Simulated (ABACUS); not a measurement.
Electronic-structure run, with input and output: Mo (part 2 of 2)

Continued. System: Mo (Im-3m, 1 atom in the cell). Method: Kohn-Sham DFT of a periodic cell, AM05, PseudoDojo NC SR 0.5 PBE stringent, no spin polarisation (ABACUS 3.10.1); cutoff 1102.06 eV, 10×10×10 k-mesh, fermi-dirac of 0.05 eV. The structure derives from a Materials Project entry.

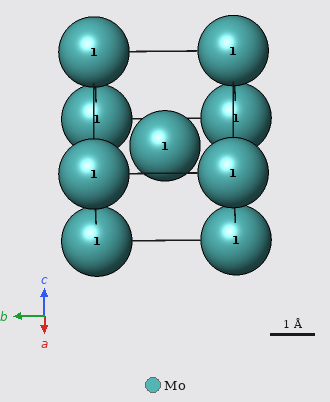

Figure 1. The structure as given in the input (spheres-only view of the cell 2 times as large as that of the calculation, set on its symmetry axes, seen at an oblique angle; atoms are numbered from 1 in the order of the input).

**The program's output, continued**
```
----------------------------------------------------------
 E_KohnSham     -140.3210910240      -1909.1663875035
 E_Harris       -140.3793194708      -1909.9586261649
 E_Fermi        1.5440113839         21.0073525984
----------------------------------------------------------

 PW ALGORITHM --------------- ION=   1  ELEC=   4--------------------------------

 Density error is 1.87088268281e-06
                          Error Threshold = 1.98080423844e-06
----------------------------------------------------------
     Energy           Rydberg                 eV
----------------------------------------------------------
 E_KohnSham     -140.3211184278      -1909.1667603510
 E_Harris       -140.3141836605      -1909.0724080009
 E_Fermi        1.5420801418         20.9810767015
----------------------------------------------------------

 PW ALGORITHM --------------- ION=   1  ELEC=   5--------------------------------

 Density error is 6.56672110145e-08
                          Error Threshold = 1.33634477343e-08
----------------------------------------------------------
     Energy           Rydberg                 eV
----------------------------------------------------------
 E_KohnSham     -140.3211194140      -1909.1667737691
 E_Harris       -140.3221650541      -1909.1810004320
 E_Fermi        1.5422982609         20.9840443632
----------------------------------------------------------

 PW ALGORITHM --------------- ION=   1  ELEC=   6--------------------------------

 Density error is 8.2199299241e-09
                          Error Threshold = 4.69051507247e-10
----------------------------------------------------------
     Energy           Rydberg                 eV
----------------------------------------------------------
 E_KohnSham     -140.3211194157      -1909.1667737920
 E_KS(sigma->0) -140.3207748623      -1909.1620859031
 E_Harris       -140.3215126322      -1909.1721237766
 E_band         -4.1783776253        -56.8497440999
 E_one_elec     -18.6670503451       -253.9782495458
 E_Hartree      17.8529490178        242.9018327456
 E_xc           -20.3452778693       -276.8117064155
 E_Ewald        -119.1610511124      -1621.2692747985
 E_entropy(-TS) -0.0006891067        -0.0093757779
 E_descf        0.0000000000         0.0000000000
 E_exx          0.0000000000         0.0000000000
 E_Fermi        1.5422883296         20.9839092411
----------------------------------------------------------

 charge density convergence is achieved
 final etot is -1909.1667738 eV
 EFERMI = 20.983909241 eV

 STATE ENERGY(eV) AND OCCUPATIONS    NSPIN == 1
 1/12 kpoint (Cartesian) = 0.0000 0.0000 0.0000 (1289 pws)
       1       -40.2430     0.00200000
       2       -13.5701     0.00200000
       3       -13.5701     0.00200000
       4       -13.5701     0.00200000
       5        13.6296     0.00200000
       6        19.5671     0.00200000
       7        19.5671     0.00200000
       8        19.5671     0.00200000
       9        22.5147    1.01097e-16
      10        22.5147    1.01097e-16
      11        35.6962        0.00000
      12        35.6962        0.00000
      13        35.6962        0.00000
      14        46.9066        0.00000
      15        46.9066        0.00000
      16        50.2794        0.00000
      17        50.2794        0.00000

 2/12 kpoint (Cartesian) = 0.031569 -0.031569 0.0000 (1334 pws)
       1       -40.2195      0.0240000
       2       -13.7073      0.0240000
       3       -13.6125      0.0240000
       4       -13.5711      0.0240000
       5        14.0555      0.0240000
       6        19.3299      0.0240000
       7        19.5155      0.0240000
       8        19.9740      0.0240000
       9        22.2042    6.03930e-13
      10        22.5250    9.86895e-16
      11        35.9831        0.00000
      12        36.4159        0.00000
      13        36.4572        0.00000
      14        44.4460        0.00000
      15        45.8482        0.00000
      16        49.6025        0.00000
      17        50.1748        0.00000

 3/12 kpoint (Cartesian) = 0.063139 -0.063139 0.0000 (1332 pws)
       1       -40.1575      0.0240000
       2       -14.0573      0.0240000
       3       -13.7222      0.0240000
       4       -13.5737      0.0240000
       5        15.1018      0.0240000
       6        18.7655      0.0240000
       7        19.3067      0.0240000
       8        21.1383     0.00104724
       9        21.9278    1.52019e-10
      10        22.5974    2.31847e-16
      11        36.1032        0.00000
      12        37.3146        0.00000
      13        38.3968        0.00000
      14        42.6525        0.00000
      15        44.4740        0.00000
      16        46.7076        0.00000
      17        49.3482        0.00000

 4/12 kpoint (Cartesian) = 0.094708 -0.094708 0.0000 (1328 pws)
       1       -40.0800      0.0240000
       2       -14.4733      0.0240000
       3       -13.8551      0.0240000
       4       -13.5771      0.0240000
       5        15.8589      0.0240000
       6        18.1548      0.0240000
       7        19.6843      0.0240000
       8        22.1836    9.11412e-13
       9        22.7862    5.32186e-18
      10        22.8662    1.07448e-18
      11        34.8597        0.00000
      12        35.8507        0.00000
      13        41.2351        0.00000
      14        42.7713        0.00000
      15        43.8926        0.00000
      16        45.3834        0.00000
      17        46.4291        0.00000

 5/12 kpoint (Cartesian) = 0.12628 -0.12628 0.0000 (1316 pws)
       1       -40.0164      0.0240000
       2       -14.7979      0.0240000
       3       -13.9604      0.0240000
       4       -13.5800      0.0240000
       5        15.7596      0.0240000
       6        17.7134      0.0240000
       7        21.2309    0.000170478
       8        22.5740    3.70446e-16
       9        23.0380    3.45648e-20
      10        24.6919    1.48909e-34
      11        33.3902        0.00000
      12        33.4604        0.00000
      13        39.4383        0.00000
      14        43.8858        0.00000
      15        44.3267        0.00000
      16        46.9824        0.00000
      17        47.1704        0.00000

 6/12 kpoint (Cartesian) = 0.15785 0.15785 0.31569 (1340 pws)
       1       -39.9920      0.0120000
       2       -14.9193      0.0120000
       3       -14.0001      0.0120000
       4       -13.5811      0.0120000
       5        15.6171      0.0120000
       6        17.5550      0.0120000
       7        22.3873    7.74729e-15
       8        22.5492    3.04443e-16
       9        23.1645    1.37534e-21
      10        25.5863    1.26979e-42
      11        32.2746        0.00000
      12        32.7949        0.00000
      13        38.0243        0.00000
      14        42.9542        0.00000
      15        46.0657        0.00000
      16        47.5963        0.00000
      17        51.2824        0.00000

[... levels at 6 further k points ...]

------------------------------------------------------------------------------------------
 TOTAL-FORCE (eV/Angstrom)
------------------------------------------------------------------------------------------
                       Mo1         0.0000000000         0.0000000000         0.0000000000
------------------------------------------------------------------------------------------

----------------------------------------------------------------
 TOTAL-STRESS (KBAR)
----------------------------------------------------------------
       -99.5348221331        -0.0000000000        -0.0000000000
        -0.0000000000       -99.5348221331         0.0000000000
         0.0000000000         0.0000000000       -99.5348221331
----------------------------------------------------------------
 TOTAL-PRESSURE: -99.534822 KBAR

 --------------------------------------------
 !FINAL_ETOT_IS -1909.1667737920304262 eV
 --------------------------------------------
```

**Standard output**
```
1,Total thread number: 4,Local thread limit: 96
                              ABACUS v3.10.1

               Atomic-orbital Based Ab-initio Computation at UStc

 dft_functional readin is: GGA_X_AM05+GGA_C_AM05
 dft_functional in pseudopot file is: PBE
 Please make sure this is what you need

%%%%%%%%%%%%%%%%%%%%%%%%%%%%%%%%%%%%%%%%%%%%%%%%%%%%%%%%%%%%%%%%%%%%%%%%%%%%%%%%%%%%%%%%%%%%%%%%%%%%%%%%%
 Warning: the number of valence electrons in pseudopotential > 6 for Mo: [Kr] 4d5 5s1
 Pseudopotentials with additional electrons can yield (more) accurate outcomes, but may be less efficient.
 If you're confident that your chosen pseudopotential is appropriate, you can safely ignore this warning.
%%%%%%%%%%%%%%%%%%%%%%%%%%%%%%%%%%%%%%%%%%%%%%%%%%%%%%%%%%%%%%%%%%%%%%%%%%%%%%%%%%%%%%%%%%%%%%%%%%%%%%%%%

 UNIFORM GRID DIM        : 30 * 30 * 30
 UNIFORM GRID DIM(BIG)   : 30 * 30 * 30
func,idGGA_X_AM05 120
func,idGGA_C_AM05 135
 ---------------------------------------------------------
 Self-consistent calculations for electrons
 ---------------------------------------------------------
 SPIN    KPOINTS         PROCESSORS  THREADS
 1       47              4           4
 ---------------------------------------------------------
 Use plane wave basis
 ---------------------------------------------------------
 ELEMENT NATOM       XC
 Mo      1
 ---------------------------------------------------------
 Initial plane wave basis and FFT box
 ---------------------------------------------------------
 -------------------------------------------
 SELF-CONSISTENT :
 -------------------------------------------
 START CHARGE      : atomic
 ITER       ETOT/eV          EDIFF/eV         DRHO
 DA1     -1.90864942e+03   0.00000000e+00   1.6188e-01
 DA2     -1.90914312e+03  -4.93696039e-01   7.6537e-03
 DA3     -1.90916639e+03  -2.32717846e-02   2.7731e-04
 DA4     -1.90916676e+03  -3.72847499e-04   1.8709e-06
 DA5     -1.90916677e+03  -1.34180334e-05   6.5667e-08
 DA6     -1.90916677e+03  -2.29732937e-08   8.2199e-09
----------------------------------------------------------------
 TOTAL-STRESS (KBAR)
----------------------------------------------------------------
       -99.5348221331        -0.0000000000        -0.0000000000
        -0.0000000000       -99.5348221331         0.0000000000
         0.0000000000         0.0000000000       -99.5348221331
----------------------------------------------------------------
 TOTAL-PRESSURE: -99.534822 KBAR
```

This output came from the following input.

**Input file**
```
INPUT_PARAMETERS
suffix              Mo
calculation         scf
basis_type          pw
pseudo_dir          ./
symmetry            1
dft_functional      GGA_X_AM05+GGA_C_AM05
ecutwfc             81
pseudo_rcut         10
nspin               1
nbands              17
ks_solver           dav
smearing_method     fd
smearing_sigma      0.00367493
scf_thr             1e-08
scf_nmax            100
mixing_type         broyden
mixing_beta         0.7
cal_force           1
cal_stress          1
out_chg             1
kpar                4
```

**File STRU**
```
ATOMIC_SPECIES
Mo 95.9500 Mo.upf

LATTICE_CONSTANT
1.8897261246

LATTICE_VECTORS
-1.5838089719 1.5838089719 1.5838089719
1.5838089719 -1.5838089719 1.5838089719
1.5838089719 1.5838089719 -1.5838089719

ATOMIC_POSITIONS
Direct

Mo
0.0
1
0.0000000000 0.0000000000 0.0000000000 1 1 1
```

**File KPT**
```
K_POINTS
0
Gamma
10 10 10 0 0 0
```

Command:
```bash
OMP_NUM_THREADS=1 mpirun -np 4 abacus > log
```

**Key numbers**

```tsv
quantity	value
outcome	converged
space group (tolerance 0.01 Å)	Im-3m (229)
electrons treated	14
free energy	−1909.1668 eV
Fermi energy of the self-consistent step	20.984 eV
gap on the k-point mesh	none (metallic)
pressure	−9.95 GPa
largest force (length of the vector)	under 0.001 eV/Å
hardware	4 threads of Intel Xeon @ 2.50GHz (Skylake/Cascade Lake), 16 GiB of memory available, shared host
```

**Notes**

The cell is under a tension of 10.0 GPa at this level, so it is not at its volume of zero pressure.
